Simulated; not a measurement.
System: KMgF₃, space group Pm-3m (No. 221).

Structure:
```xyz
5
Lattice="3.9859 0.0000 0.0000 0.0000 3.9859 0.0000 0.0000 0.0000 3.9859" Properties=species:S:1:pos:R:3 pbc="T T T"
K     1.9929    1.9929    1.9929
Mg    0.0000    0.0000    0.0000
F     1.9929    0.0000    0.0000
F     0.0000    1.9929    0.0000
F     0.0000    0.0000    1.9929
```

How it was computed, with an electronic-structure code: all atoms of one element of a crystal moved along a line, all else fixed, by plane-wave density functional theory with PAW datasets, free energies less that of the undisturbed cell; scalar-relativistic. Level: PBE, no spin polarisation.

```json
{"setting": "wave cutoff", "value": "420 eV"}
{"setting": "k mesh", "value": "6×6×6"}
{"setting": "occupations", "value": "Gaussian"}
{"setting": "smearing width", "value": "0.05 eV"}
{"setting": "k shift", "value": "(0, 0, 0) (mesh steps)"}
{"setting": "start", "value": "as given"}
{"setting": "moved element", "value": "F"}
{"setting": "direction", "value": "(0, -0.7071, -0.7071) (Cartesian unit vector)"}
```

The points at displacement −0.375, −0.125, 0.25 and 0.5 follow from computed ones by symmetry.

What does the calculation give for the energy change against displacement? The displacement takes the values −0.5000, −0.3750, −0.2500, −0.1250, 0.0000, 0.0625, 0.1250, 0.1875, 0.2500, 0.3125, 0.3750, 0.4375, 0.5000 Å.

The energy rises on both sides of the starting structure, which is therefore a minimum along this path. The energy change is 1.42 eV/cell at displacement −0.5000 Å and 1.42 eV/cell at 0.5000 Å; the lowest computed point is at displacement 0.0000 Å (0.00 eV/cell). The harmonic force constant k (E = k x²/2 near the start) is 9.38 eV/Å².

```tsv
displacement (Å)	energy change (eV/cell)
-0.5000	1.42
-0.3750	0.74
-0.2500	0.31
-0.1250	0.07
0.0000	0.00
0.0625	0.02
0.1250	0.07
0.1875	0.17
0.2500	0.31
0.3125	0.50
0.3750	0.74
0.4375	1.04
0.5000	1.42
```

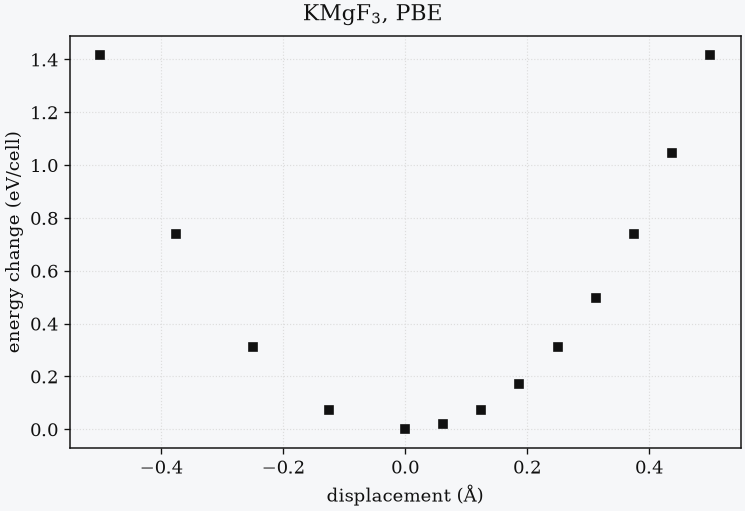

Note: reference crystal is not relaxed.

Time and hardware: 9 of the runs behind this (PBE single point; inputs of 5 atoms) needed 1.6 to 6.5 s of wall time each (median 6.3 s), on one thread of Arm Neoverse V2. Launch command: `dft run input.yaml --threads 1 --pin off --max-ram 2560MiB --backend cpu --events-out ev --progress --plain --runs-dir out`. The hosts were shared with other jobs. The program was a development build.
